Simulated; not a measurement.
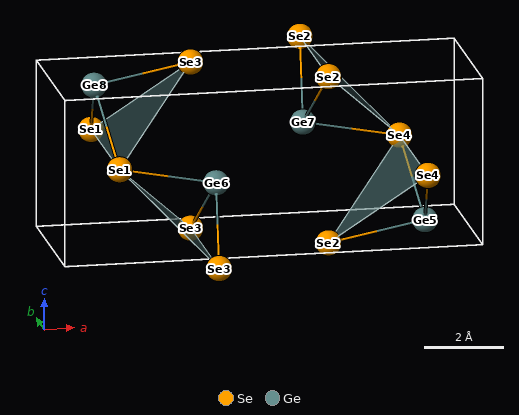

Fig. 1: The structure as given in the input (polyhedral view of the cell of the calculation, seen slightly off an axis; polyhedra are completed across the faces of the cell; atoms are numbered from 1 in the order of the input).

**Two runs on GeSe**

System: GeSe (Pnma, 8 atoms in the cell).
Method of run 1: Kohn-Sham DFT of a periodic cell, PBE, built-in PAW, no spin polarisation.

The structure derives from an entry of the Crystallography Open Database. Text and figures count atoms from 1; the logs count them from 0 in places.

**Input file, run 1**
```yaml
crystal:
  lattice:
    - [10.79, 0.0, 0.0]
    - [0.0, 3.82, 0.0]
    - [0.0, 0.0, 4.38]
  atoms:
    - { symbol: Se, position: [0.148, 0.25, 0.503] }
    - { symbol: Se, position: [0.648, 0.25, 0.997] }
    - { symbol: Se, position: [0.352, 0.75, 0.003] }
    - { symbol: Se, position: [0.852, 0.75, 0.497] }
    - { symbol: Ge, position: [0.879, 0.25, 0.106] }
    - { symbol: Ge, position: [0.379, 0.25, 0.394] }
    - { symbol: Ge, position: [0.621, 0.75, 0.606] }
    - { symbol: Ge, position: [0.121, 0.75, 0.894] }
hamiltonian:
  xc: pbe
  pseudopotentials: { kind: paw }
kpoints:
  mp_grid: { grid: [5, 12, 11] }
scf:
  occupations: { method: fermi_dirac, width: 0.05 }
output:
  forces: true
  stress: true
  eigenvalues: true
  write_density: true
  write_potential: true
  elf: true
  volumetric_format: npy
```

Command:
```bash
dft run input.yaml --threads 2 --pin off --max-ram 5120MiB --backend cpu --events-out ev --progress --plain --runs-dir out
```

Hardware: 2 threads of AMD EPYC (Zen 5), 24 GiB of memory available, shared host.

**Output, shortened to warnings, some set-up lines, iterations and results (run 1)**
```
Basis set: ecut = 420 eV, 3547 PW (Γ), exchange–correlation on 150×54×60 points (8 copies of the dense FFT grid, shifted against one another)
Symmetry: 8 space group operations
k-points: 126 of 660
Initial density: superposition of atomic densities (neutral atoms: chi_scale 0, normalization atom), corrected by the library's trained network
[...]
SCF iter   1: F=—  HF=-39057.944305 eV  |F-HF|=—  |Δ(HF+E_count)|=         —  Δρ=1.42e-3  dr2=4.58e-3  ethr=1.77e-3  ⟨swp⟩=6.2  Hψ=31968  notcnv=0  defer=13
SCF iter   2: F=—  HF=-39057.942335 eV  |F-HF|=—  |Δ(HF+E_count)|=   1.97e-3  Δρ=7.24e-4  dr2=9.77e-4  ethr=3.82e-6  ⟨swp⟩=2.0  Hψ=18014  notcnv=0  defer=152
SCF iter   3: F=—  HF=-39057.942737 eV  |F-HF|=—  |Δ(HF+E_count)|=   4.03e-4  Δρ=1.93e-4  dr2=5.25e-5  ethr=8.14e-7  ⟨swp⟩=2.0  Hψ=16150  notcnv=0  defer=152
SCF iter   4: F=—  HF=-39057.942708 eV  |F-HF|=—  |Δ(HF+E_count)|=   2.93e-5  Δρ=8.50e-5  dr2=1.09e-5  ethr=4.38e-8  ⟨swp⟩=2.0  Hψ=16150  notcnv=0  defer=152
SCF iter   5: F=—  HF=-39057.942718 eV  |F-HF|=—  |Δ(HF+E_count)|=   9.49e-6  Δρ=1.56e-5  dr2=4.59e-7  ethr=9.11e-9  ⟨swp⟩=2.0  Hψ=16117  notcnv=0  defer=152
SCF iter   6: F=-39057.942718 eV  HF=-39057.942718 eV  |F-HF|=4.83e-8  |Δ(HF+E_count)|=   1.72e-7  Δρ=6.07e-6  dr2=5.18e-8  ethr=8.33e-11  ⟨swp⟩=11.9  Hψ=76941  notcnv=0
SCF 1 converged in 6 iterations: F = -39057.942718 eV  dr2 = 5.18e-8
SCF converged after 6 iterations
Free energy (F): -39057.942718 eV
Harris-Foulkes:  -39057.942718 eV  (|F-HF|=4.83e-8)
Internal energy: -39057.942698 eV  (E = F + TS)
E sigma→0 (E₀):  -39057.942708 eV
Entropy (-TS):   -0.000020 eV (-0.002 meV/atom)
Fermi energy:    9.215863 eV
--- Per-component energies (eV) ---
  E_band       = -2051.088123
  E_kinetic    = 913.993523
  E_local      = -18633.249063  (includes V_loc(G=0)·N_el)
  E_nonlocal   = -725.099182
  E_hartree    = 8692.356166
  E_xc         = -719.337442
  E_vxc        = -650.579622  (∫ρ·V_xc dr)
  E_paw        = -15705.695199  (= ΣΔE_a)
  E_vpaw       = -340.877905  (= ΣTr[D̂ρ^β])
  E_aug_tail   = -0.001201  (compensation charges beyond the density's cutoff)
  E_ewald      = -12880.910302
  E_smearing   = -0.000020  (= −TS)
  E_closure    = 0.000000  (closes the sum)
  Σ components = -39057.942718   (vs F -39057.942718, Δ=0.00e0)
--- Forces (eV/Å), atoms counted from 1 ---
  atom   1  Se    -0.24888589    -0.00000000    -0.03228469
  atom   2  Se    -0.24888589     0.00000000     0.03228469
  atom   3  Se     0.24888589    -0.00000000    -0.03228469
  atom   4  Se     0.24888589     0.00000000     0.03228469
  atom   5  Ge     0.20229489    -0.00000000    -0.03008962
  atom   6  Ge     0.20229489     0.00000000     0.03008962
  atom   7  Ge    -0.20229489    -0.00000000    -0.03008962
  atom   8  Ge    -0.20229489     0.00000000     0.03008962
  max |Σ_I F_I| component: 0.00e0 eV/Å
--- Stress (GPa, compression-positive) ---
        3.757162       0.000000       0.000000
        0.000000       3.181766      -0.000000
        0.000000      -0.000000       2.619074
  P = ⅓ Tr σ = 3.1860 GPa (31.860 kbar)
```

The input of run 2 differs as follows (lines with − go, lines with + come):
```diff
-  xc: pbe
+  xc: { exchange: b88, correlation: pbe }
-  mp_grid: { grid: [5, 12, 11] }
+  mp_grid: { grid: [3, 7, 6] }
```

Predict how the results change.

The total energies belong to different methods, so their difference says nothing on which is more stable or more accurate. The gap on the mesh goes from 0.68 to 0.64 eV. The number of SCF iterations is the same. The irreducible k-points go from 126 to 32. On the same kind of shared host run 2 took about 0.26 times as long.

**Output, shortened to warnings, some set-up lines, iterations and results (run 2)**
```
Basis set: ecut = 420 eV, 3547 PW (Γ), exchange–correlation on 150×54×60 points (8 copies of the dense FFT grid, shifted against one another)
Symmetry: 8 space group operations
k-points: 32 of 126
Initial density: superposition of atomic densities (neutral atoms: chi_scale 0, normalization atom), corrected by the library's trained network
[...]
SCF iter   1: F=—  HF=-39143.271115 eV  |F-HF|=—  |Δ(HF+E_count)|=         —  Δρ=1.65e-3  dr2=5.33e-3  ethr=1.77e-3  ⟨swp⟩=6.1  Hψ=8094  notcnv=0  defer=10
SCF iter   2: F=—  HF=-39143.268092 eV  |F-HF|=—  |Δ(HF+E_count)|=   3.02e-3  Δρ=8.29e-4  dr2=1.03e-3  ethr=4.44e-6  ⟨swp⟩=2.0  Hψ=4576  notcnv=0  defer=45
SCF iter   3: F=—  HF=-39143.268365 eV  |F-HF|=—  |Δ(HF+E_count)|=   2.73e-4  Δρ=3.54e-4  dr2=1.80e-4  ethr=8.56e-7  ⟨swp⟩=2.1  Hψ=2778  notcnv=0  defer=45
SCF iter   4: F=—  HF=-39143.268466 eV  |F-HF|=—  |Δ(HF+E_count)|=   1.00e-4  Δρ=7.98e-5  dr2=9.97e-6  ethr=1.50e-7  ⟨swp⟩=2.0  Hψ=2823  notcnv=0  defer=45
SCF iter   5: F=—  HF=-39143.268446 eV  |F-HF|=—  |Δ(HF+E_count)|=   1.94e-5  Δρ=1.67e-5  dr2=4.00e-7  ethr=8.31e-9  ⟨swp⟩=2.0  Hψ=2823  notcnv=0  defer=45
SCF iter   6: F=-39143.268447 eV  HF=-39143.268447 eV  |F-HF|=4.92e-8  |Δ(HF+E_count)|=   3.94e-7  Δρ=5.45e-6  dr2=4.54e-8  ethr=8.33e-11  ⟨swp⟩=11.8  Hψ=15094  notcnv=0
SCF 1 converged in 6 iterations: F = -39143.268447 eV  dr2 = 4.54e-8
  Residual-converged pass: ⟨swp⟩=1.0  Hψ=2432  notcnv=0  max |occ|·‖R‖ = 7.0e-9 eV (tolerance 1.0e-8 eV)  dr2=4.54e-8  dr2_onsite=8.43e-8  max |Δocc| = 1.4e-13
SCF converged after 6 iterations
Free energy (F): -39143.268447 eV
Harris-Foulkes:  -39143.268447 eV  (|F-HF|=4.92e-8)
Internal energy: -39143.268410 eV  (E = F + TS)
E sigma→0 (E₀):  -39143.268428 eV
Entropy (-TS):   -0.000037 eV (-0.005 meV/atom)
Fermi energy:    9.172247 eV
--- Per-component energies (eV) ---
  E_band       = -2060.568124
  E_kinetic    = 914.732223
  E_local      = -18639.213755  (includes V_loc(G=0)·N_el)
  E_nonlocal   = -723.986936
  E_hartree    = 8695.777011
  E_xc         = -722.563380
  E_vxc        = -652.926918  (∫ρ·V_xc dr)
  E_paw        = -15786.462603  (= ΣΔE_a)
  E_vpaw       = -350.734064  (= ΣTr[D̂ρ^β])
  E_aug_tail   = -0.001228  (compensation charges beyond the density's cutoff)
  E_ewald      = -12880.910302
  E_core_change = -0.639439  (= ΣΔE_core)
  E_smearing   = -0.000037  (= −TS)
  E_closure    = -0.000000  (closes the sum)
  Σ components = -39143.268447   (vs F -39143.268447, Δ=0.00e0)
--- Forces (eV/Å), atoms counted from 1 ---
  atom   1  Se    -0.24798872    -0.00000000    -0.02650494
  atom   2  Se    -0.24798872     0.00000000     0.02650494
  atom   3  Se     0.24798872    -0.00000000    -0.02650494
  atom   4  Se     0.24798872     0.00000000     0.02650494
  atom   5  Ge     0.19307135    -0.00000000    -0.02295512
  atom   6  Ge     0.19307135     0.00000000     0.02295512
  atom   7  Ge    -0.19307135    -0.00000000    -0.02295512
  atom   8  Ge    -0.19307135     0.00000000     0.02295512
  max |Σ_I F_I| component: 2.78e-17 eV/Å
--- Stress (GPa, compression-positive) ---
        3.689006       0.000000       0.000000
        0.000000       3.042937      -0.000000
        0.000000      -0.000000       2.429667
  P = ⅓ Tr σ = 3.0539 GPa (30.539 kbar)
```

**The two runs side by side**

| quantity | run 1 | run 2 |
| --- | --- | --- |
| outcome | converged | converged |
| free energy per atom (eV) | −4882.2428 | −4892.9086 |
| gap on the mesh (eV) | 0.68 | 0.64 |
| pressure (GPa) | 3.19 | 3.05 |
| largest force (eV/Å) | 0.251 | 0.249 |
| SCF iterations | 6 | 6 |
| irreducible k-points | 126 | 32 |
| plane waves at Γ | 3547 | 3547 |
| wall time (shared host) | 18 s | 4.8 s |

For run 2: Points of doubt noted for this run: forces on files of another functional.
